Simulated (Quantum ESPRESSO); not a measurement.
**TiAl3: 7 runs along one coordinate**

System: TiAl3 (I4/mmm, 4 atoms in the cell).
Method: Kohn-Sham DFT of a periodic cell, LDA, GBRV 1.5 LDA, no spin polarisation (Quantum ESPRESSO 7.5).

The 7 runs differ only in the geometry, by an even scaling of the cell at fixed fractional positions. The structure derives from a Materials Project entry.

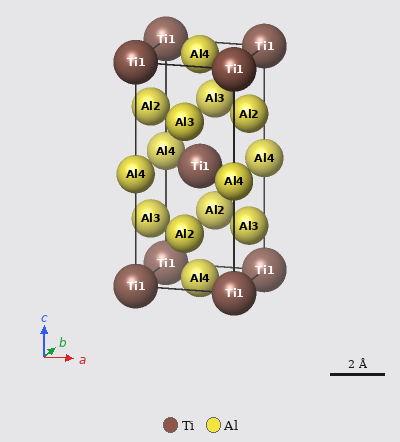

Figure 1. The structure of run 4 (spheres-only view of the cell 2 times as large as that of the calculation, set on its symmetry axes, seen slightly off an axis; atoms are numbered from 1 in the order of the input). An atom can appear more than once, as a periodic image.

### Input of run 4
```
&CONTROL
  calculation = 'scf'
  prefix = 'pwscf'
  outdir = './tmp'
  pseudo_dir = './pseudo'
  tstress = .true.
  disk_io = 'nowf'
/
&SYSTEM
  ibrav = 0
  nat = 4
  ntyp = 2
  ecutwfc = 45
  ecutrho = 360
  nbnd = 17
  occupations = 'smearing'
  smearing = 'fd'
  degauss = 0.00367493
/
&ELECTRONS
  conv_thr = 8d-10
  electron_maxstep = 120
  mixing_beta = 0.5
/
ATOMIC_SPECIES
Ti    47.8670 ti_lda_v1.4.uspp.F.UPF
Al    26.9815 al_lda_v1.uspp.F.UPF
CELL_PARAMETERS angstrom
  -1.9111067713    1.9111067713    4.2806687947
   1.9111067713   -1.9111067713    4.2806687947
   1.9111067713    1.9111067713   -4.2806687947
ATOMIC_POSITIONS crystal
Ti     0.0000000000    0.0000000000    0.0000000000
Al     0.2500000000    0.7500000000    0.5000000000
Al     0.7500000000    0.2500000000    0.5000000000
Al     0.5000000000    0.5000000000    0.0000000000
K_POINTS automatic
10 10 10 0 0 0
```

Command:
```bash
OMP_NUM_THREADS=1 mpirun -n 2 pw.x -nk 2 -in pw.in > pw.out
```

Lattice vectors (Å) and fractional positions of run 4:
```
  -1.911107    1.911107    4.280669
   1.911107   -1.911107    4.280669
   1.911107    1.911107   -4.280669
Ti  0.000000  0.000000  0.000000
Al  0.250000  0.750000  0.500000
Al  0.750000  0.250000  0.500000
Al  0.500000  0.500000  0.000000
```

Run 3 differs from it as follows:
```diff
-  -1.9111067713    1.9111067713    4.2806687947
-   1.9111067713   -1.9111067713    4.2806687947
-   1.9111067713    1.9111067713   -4.2806687947
+  -1.8982801649    1.8982801649    4.2519386083
+   1.8982801649   -1.8982801649    4.2519386083
+   1.8982801649    1.8982801649   -4.2519386083
```

### Results, with one run withheld

```csv
run,volume per atom (Å³),"free energy per atom, from the lowest run given (meV)",pressure (GPa)
1,14.696,4.42,3.59
2,15.009,0.00,0.93
3,15.322,?,?
4,15.634,5.46,−3.61
5,15.947,14.38,−5.55
6,16.260,26.90,−7.29
7,16.572,42.66,−8.86
```

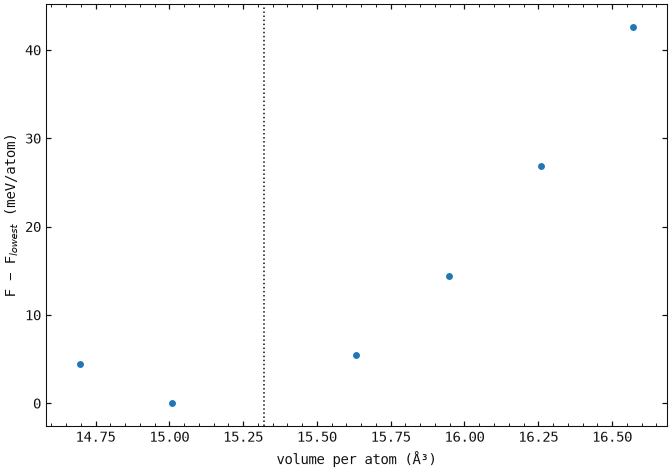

Figure 2. Free energy per atom of the runs given; the dotted line marks run 3.

Estimate the energy of run 3 from the others.

A cubic polynomial in V^(−2/3) (the Birch–Murnaghan form), fitted to the 6 runs given, misses them by at most 0.02 meV per atom. With x = V^(−2/3) − 0.15974 Å⁻², it reads F = 6.1166 − 3463.4 x + 4.6397e+05 x² + 19982 x³ (meV per atom). At run 3 it gives 0.52 meV per atom, and the run itself gives 0.51. The slope of the fit gives a pressure −dF/dV of −1.44 GPa there, and the run prints −1.45 GPa. The fit has its minimum at 15.130 Å³ per atom, where V d²F/dV² gives 117 GPa. Cell shape and fractional positions are held, so this is the stiffness under even scaling; the relaxed bulk modulus wasn't computed.

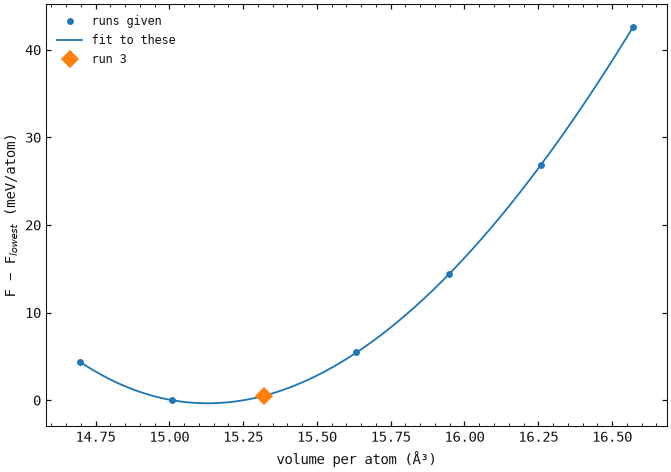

Figure 3. The fit and the withheld run.

### Some lines of the output (run 3)
```
[...]
     number of k points=   102  Fermi-Dirac smearing, width (Ry)=  0.0037
     total energy              =    -139.27419850 Ry
     total energy              =    -139.26697093 Ry
     total energy              =    -139.29344376 Ry
     total energy              =    -139.29655229 Ry
     total energy              =    -139.29670541 Ry
     total energy              =    -139.29671645 Ry
     total energy              =    -139.29671798 Ry
     total energy              =    -139.29671804 Ry
     the Fermi energy is     9.6452 ev
!    total energy              =    -139.29671804 Ry
     The total energy is F=E-TS. E is the sum of the following terms:
     Computing stress (Cartesian axis) and pressure
          total   stress  (Ry/bohr**3)                   (kbar)     P=      -14.53
```

Notes on the run: negative rho.

Run times: 7 timed runs behind this (LDA single point; inputs of 4 atoms) took 29 to 42 s of wall time each (median 41 s), on 2 MPI ranks of Intel Xeon Platinum 8488C (Sapphire Rapids). The hosts were shared with other jobs, which can slow a run.
